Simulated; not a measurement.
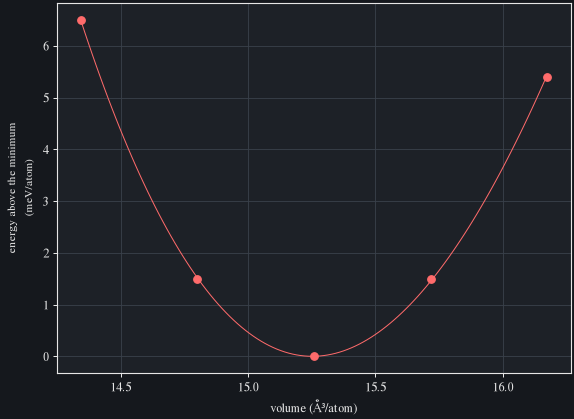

The plot gives the computed energy above the minimum against volume for Li₂Ga, space group Cmcm (No. 63).

Cell as given: a = 5.225 Å, b = 5.225 Å, c = 4.314 Å, α = 90.00°, β = 90.00°, γ = 128.98°; 6 atoms.

Computed with an electronic-structure code: third-order Birch-Murnaghan fit to density functional energies at scaled volumes of the given relaxed cell, shape and atoms relaxed at each volume (as far as symmetry leaves them free); energies count from the fitted minimum; plane waves with PAW datasets, Γ-centred k mesh. Level: r2SCAN, no spin polarisation.

- wave cutoff: 500 eV
- k mesh: 10×10×8
- occupations: Gaussian
- smearing width: 0.1 eV

Question: How stiff is the solid, and where is its volume at rest?

Answer: A third-order Birch–Murnaghan fit gives V0 = 15.25 Å³/atom, B0 = 34.6 GPa and B′ = 4.2.

Question: Is there a gap?

Answer: No, the levels on the k mesh show a metal at every point.

The computed values:

| volume (Å³/atom) | energy above the minimum (meV/atom) |
| --- | --- |
| 14.344 | 6.5 |
| 14.802 | 1.5 |
| 15.260 | 0.0 |
| 15.717 | 1.5 |
| 16.175 | 5.4 |

Wall time of the runs with 6 atoms in the input, where recorded: r2SCAN fixed-volume relaxation (4 runs), 2.9 to 3.1 min each; r2SCAN cell relaxation, 3.8 min. They ran on one thread of Arm Neoverse V1. Each time covers all that its run computed. The hosts were shared, and the program was a development build.
